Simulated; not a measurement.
Geometry relaxation, with input and output: C₃₅H₈ (part 4 of 4)

Continued. System: C₃₅H₈ (slab, 43 atoms in the cell). Method: DFT PBE+D3(BJ), scalar-relativistic, plane waves, PAW, no spin polarisation; cutoff 420 eV, 2×2×1 k-mesh, Gaussian smearing of 0.05 eV. The structure derives from an entry of the Crystallography Open Database. The input holds or restrains some coordinates. It belongs to a series of runs on one base structure; here: 1 propane a cell, flat, over a hollow C-C site.

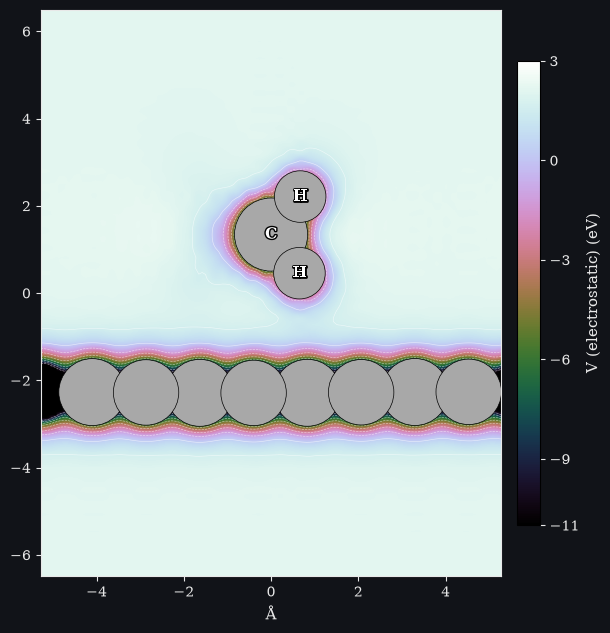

Figure 1. Electrostatic potential (local pseudopotential plus Hartree) felt by an electron on the (010) plane of the calculation cell, a cut from vacuum to vacuum. Grey discs, where drawn, cover atomic cores. The section cuts through C and H sites. The fields are those of the smooth PAW valence density.

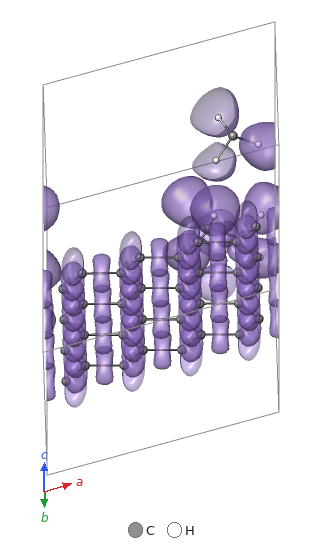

Figure 2. Isosurface of the ELF at 0.75 (purple), seen at an oblique angle. Only the valence region is drawn (cores and ρ < 0.01 e/Å³ removed). Sticks mark near contacts. The ELF exceeds this value in 50 regions between bonded C–C atoms (shared pairs) and eight regions around hydrogen nuclei, counted in one cell of 43 atoms. C–C (1.42 Å): the ELF peaks at about 0.95 between the atoms, which marks a shared electron pair.

## Results in brief

| quantity | value |
| --- | --- |
| outcome | converged under the restraints of the input |
| electrons treated | 148 |
| free energy | −8915.5174 eV |
| vacuum level above the Fermi level, top face | 4.31 eV |
| vacuum level above the Fermi level, bottom face | 4.28 eV |
| Fermi energy | −2.146 eV |
| gap on the k-point mesh | 1.96 eV |
| final volume | 1668.28 Å³ |
| vacuum level above the Fermi level (upper face) | 4.31 eV |
| largest force (length of the vector) at the end, held atoms and coordinates included | 0.039 eV/Å |
| hardware | 4 threads of Intel Xeon (Granite Rapids), 32 GiB of memory available, shared host |
| wall time | 43 s (CPU time 2.8 min) |
| peak memory | 3.9 GiB |

The electronic state found may not be the lowest one. Notes on the run: the exchange-correlation potential is rough where the density is thin.
